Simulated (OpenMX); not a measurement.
# CaF2: 7 runs along one coordinate

System: CaF2 (Fm-3m, 3 atoms in the cell).
Method: Kohn-Sham DFT of a periodic cell, PBE, OpenMX 2013 PBE set, no spin polarisation (OpenMX 3.8.5).

The 7 runs differ only in the geometry, by an even scaling of the cell at fixed fractional positions. The structure derives from an entry of the Crystallography Open Database.

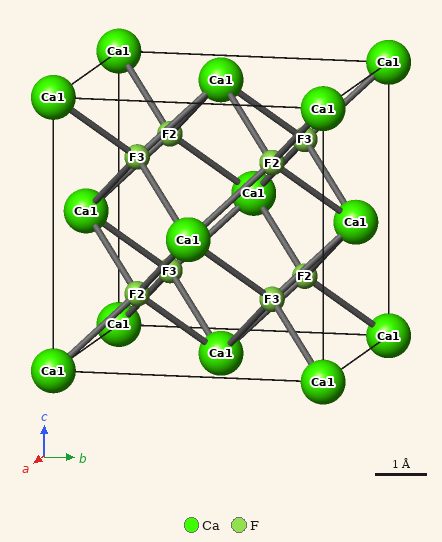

Figure 1. The structure of run 4 (ball-and-stick view of the cell 4 times as large as that of the calculation, set on its symmetry axes, seen slightly off an axis; atoms are numbered from 1 in the order of the input). An atom can appear more than once, as a periodic image.

## Input of run 4
```
System.CurrrentDirectory             ./
System.Name                          CaF2
DATA.PATH                            ./DFT_DATA13
level.of.stdout                      1
level.of.fileout                     1
Species.Number                       2
<Definition.of.Atomic.Species
  Ca  Ca9.0-s3p2d1           Ca_PBE13
  F   F6.0-s2p2d1            F_PBE13
Definition.of.Atomic.Species>

Atoms.Number                         3
Atoms.SpeciesAndCoordinates.Unit     FRAC
<Atoms.SpeciesAndCoordinates
    1  Ca    0.0000000000    0.0000000000    0.0000000000   5.000  5.000
    2  F     0.7500000000    0.7500000000    0.7500000000   3.500  3.500
    3  F     0.2500000000    0.2500000000    0.2500000000   3.500  3.500
Atoms.SpeciesAndCoordinates>

Atoms.UnitVectors.Unit               Ang
<Atoms.UnitVectors
     0.0000000000    2.7310000000    2.7310000000
     2.7310000000    0.0000000000    2.7310000000
     2.7310000000    2.7310000000    0.0000000000
Atoms.UnitVectors>

scf.XcType                           GGA-PBE
scf.SpinPolarization                 off
scf.ElectronicTemperature            580.226
scf.energycutoff                     400.0
scf.maxIter                          100
scf.EigenvalueSolver                 band
scf.Kgrid                            9 9 9
scf.Mixing.Type                      rmm-diisk
scf.Init.Mixing.Weight               0.05
scf.Min.Mixing.Weight                0.001
scf.Max.Mixing.Weight                0.3
scf.Mixing.History                   25
scf.Mixing.StartPulay                8
scf.criterion                        1.0e-8
scf.stress.tensor                    on
MD.Type                              nomd
```

Command:
```bash
openmx CaF2.dat -nt 1 > CaF2.std
```

Run 5 has the same physical settings and fractional positions; its lattice vectors (Å) are:
```
   0.000000    2.749087    2.749087
   2.749087    0.000000    2.749087
   2.749087    2.749087    0.000000
```

## Results, with one run withheld

| run | volume per atom (Å³) | free energy per atom, from the lowest run given (meV) | gap on the mesh (eV) |
| --- | --- | --- | --- |
| 1 | 12.764 | 40.65 | 7.64 |
| 2 | 13.036 | 25.43 | 7.50 |
| 3 | 13.308 | 14.19 | 7.37 |
| 4 | 13.579 | 6.42 | 7.25 |
| 5 | 13.851 | ? | ? |
| 6 | 14.122 | 0.00 | 7.01 |
| 7 | 14.394 | 0.78 | 6.90 |

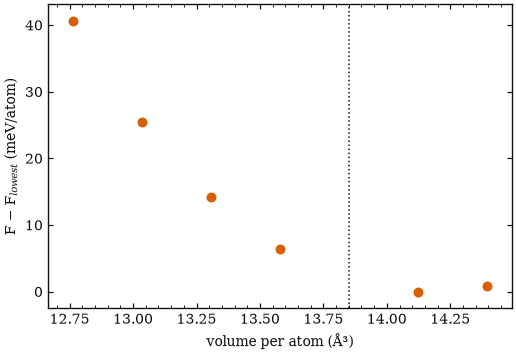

Figure 2. Free energy per atom of the runs given; the dotted line marks run 5.

Estimate the energy of run 5 from the others.

A cubic polynomial in V^(−2/3) (the Birch–Murnaghan form), fitted to the 6 runs given, misses them by at most 0.02 meV per atom. With x = V^(−2/3) − 0.17626 Å⁻², it reads F = 7.9917 + 2925.5 x + 2.6854e+05 x² + 3.5158e+05 x³ (meV per atom). At run 5 it gives 1.79 meV per atom, and the run itself gives 1.81. The fit has its minimum at 14.172 Å³ per atom, where V d²F/dV² gives 77 GPa: the bulk modulus at this level, since symmetry fixes the shape and the positions. The gap on the mesh goes, without turning, from 7.64 eV in run 1 to 6.90 eV in run 7; run 5 has 7.13 eV. These are gaps of this functional on this mesh, which can miss the band edges; they aren't the measured gap.

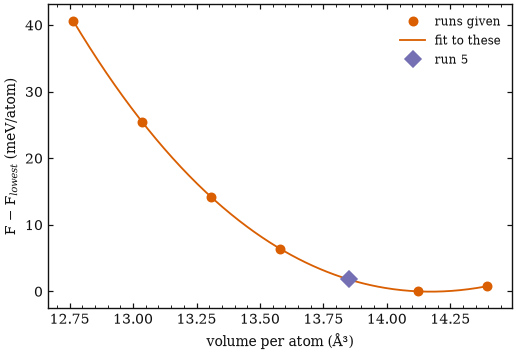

Figure 3. The fit and the withheld run.

## Some lines of the output (run 5)
```
[...]
  Cell_Volume =    280.408888002178 (Bohr^3)
        Total energy (Hartree) at MD = 1
   kloop=0
   kloop=1
   kloop=364
```

Notes: With a small basis of atomic orbitals these values can differ much from converged plane-wave results.

Run times: 7 timed runs behind this (PBE single point; inputs of 3 atoms) needed 87 s to 2.7 min of wall time each (median 91 s), on one thread of Arm Neoverse V2 or Intel Xeon 6975P-C (Granite Rapids). The hosts were shared, so the times are rough.
